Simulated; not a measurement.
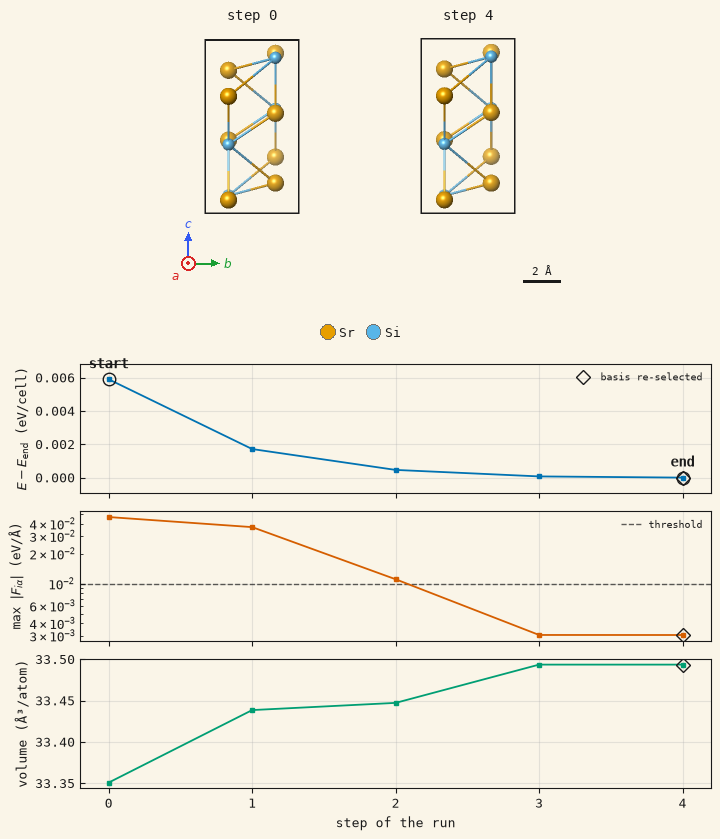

First and last geometry of a relaxation of a crystal of Sr$_{2}$Si (built on the database_62 type), with the history of the run. A ball-and-stick model of the cell of the calculation, seen along the a axis.

Case: structure reported for this formula (Pnma, No. 62).

Method: DFT PBE, scalar-relativistic, plane waves, PAW. Settings: plane-wave cutoff 420 eV; k-point mesh 6 × 8 × 4; occupations gaussian; smearing width 0.02 eV; no spin polarisation; cell and atoms relaxed; force threshold 0.01 eV/Å; at most 80 steps.

> Read the history and describe the run.

It converged. The largest moves relative to the cell, 0.023 Å, are those of Sr atoms. By element the largest moves are Sr 0.023 Å, Si 0.013 Å. Cell: a 8.130 → 8.129 Å (0.0 %), b 5.160 → 5.147 Å (−0.2 %), c 9.540 → 9.606 Å (+0.7 %). Volume +0.4 %. Some distances before and after: Si–Sr 3.814 → 3.836 Å, Si–Sr 3.161 → 3.181 Å, Si–Sr 3.472 → 3.457 Å, Si–Sr 3.253 → 3.242 Å. The space group stays Pnma (No. 62). The energy falls by 5.9 meV per cell of the calculation in 3 accepted moves (4 points after the start). Largest force component: 0.047 eV/Å at the start, 0.003 eV/Å at the end. Pressure: 0.08 GPa at the start and −0.01 GPa at the end. The SCF was repeated once at an unchanged geometry on a basis and grid sized afresh for the cell, which shifted the energy by 0.1 meV per cell of the calculation at most.

```csv
step,"E − E(0), meV/atom","largest force component, eV/Å","pressure, GPa","volume, Å³/atom",note
0,0.00,0.0467,0.08,33.351,
1,-0.35,0.0370,0.00,33.439,
2,-0.45,0.0111,0.02,33.447,
3,-0.49,0.0031,-0.01,33.494,
4,-0.49,0.0030,-0.01,33.494,"same geometry, new basis"
```

The PBE cell relaxation behind this (12 atoms in its input) took 7.7 min (wall time) on one thread of Arm Neoverse V1, with a peak memory of 1.2 GiB. The command was `dft run input.yaml --threads 1 --pin off --max-ram 2560MiB --backend cpu --events-out ev --progress --plain --runs-dir out`. The host was shared with other jobs. The program was a development build.
